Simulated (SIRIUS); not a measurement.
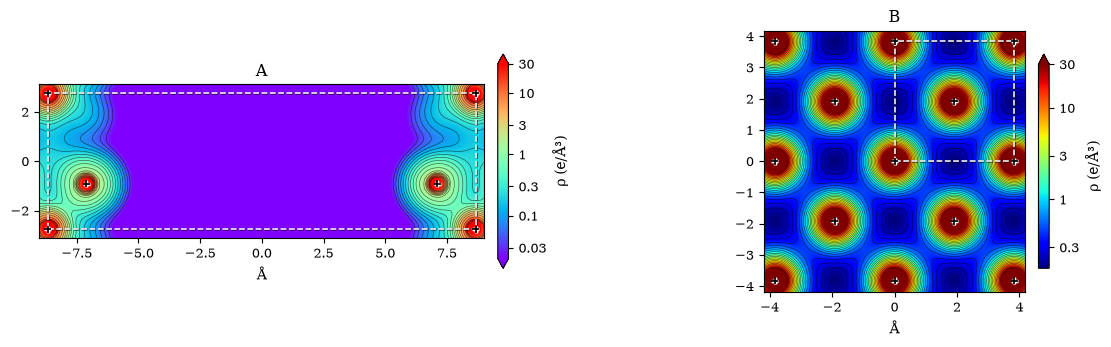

The total electron density of 2 systems, each on a plane through atoms (crosses mark nuclei in the plane).

Level of theory: SIRIUS, Kohn-Sham DFT of a periodic cell, PBEsol, all-electron FP-LAPW.

System 1: Ir, the (100) plane of the conventional cell. Space group Fm-3m.

```
Ir
1.0
     3.83120    0.00000    0.00000
     0.00000    3.83120    0.00000
     0.00000    0.00000    3.83120
Ir
4
Direct
  0.00000 0.00000 0.00000
  0.50000 0.50000 0.00000
  0.50000 0.00000 0.50000
  0.00000 0.50000 0.50000
```

System 2: MoS$_{2}$, the (110) plane of the conventional cell. Space group P-6m2; a cell that goes back to a database of computed crystals (as listed there, or changed since), not necessarily the ambient phase.

```cif
data_structure
_symmetry_space_group_name_H-M 'P 1'
_symmetry_Int_Tables_number 1
_cell_length_a 3.1841
_cell_length_b 3.1841
_cell_length_c 17.3346
_cell_angle_alpha 90.000
_cell_angle_beta 90.000
_cell_angle_gamma 120.000
_cell_volume 152.20
loop_
_atom_site_label
_atom_site_type_symbol
_atom_site_fract_x
_atom_site_fract_y
_atom_site_fract_z
_atom_site_occupancy
Mo1 Mo 0.00000 0.00000 0.00000 1
S1 S 0.33333 0.66667 0.91051 1
S2 S 0.33333 0.66667 0.08949 1
```

### Which map belongs to which system?

Panel A is system 2, MoS$_{2}$: the plane holds Mo and S. Mo–S (2.41 Å): ρ is about 0.6 e/Å³ halfway. Panel B is system 1, Ir: the plane holds Ir. Ir–Ir (2.71 Å): the density is about 0.46 e/Å³ at the midpoint.

Of two timed runs behind this (PBEsol single point), the shorter needed 43 s of wall time and the longer 9.7 min, on 1 to 2 threads of AMD EPYC 7571 or Arm Neoverse V1. The hosts were shared, so the times are rough.
